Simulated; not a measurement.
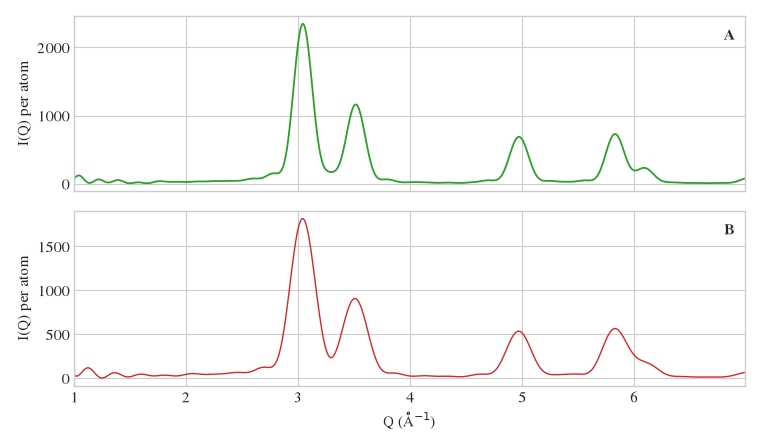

X-ray scattering of spheres cut from the crystal structure of Co (Fm-3m, a = 3.572 Å, b = 3.572 Å, c = 3.572 Å, α = 90.00°, β = 90.00°, γ = 90.00°), calculated atom by atom with the Debye equation (B = 0.5 Å², no relaxation of the surface). It is based on the input geometry of an electronic-structure calculation (not necessarily at equilibrium).

Question: The spheres are 28 and 36 Å across. Which curve is which?

Answer: curve A: 36 Å (2123 atoms); curve B: 28 Å (959 atoms). Peak widths go roughly as 2π/D, so the largest sphere has the sharpest peaks.

Question: Index the main peaks of the largest sphere.

Answer: Q ≈ 3.04 Å⁻¹: 111; Q ≈ 3.51 Å⁻¹: 200; Q ≈ 4.97 Å⁻¹: 220; Q ≈ 5.83 Å⁻¹: 311.

The run behind this (2 atoms in its input) took 12 s on 2 threads (processor not recorded). The program was a development build.
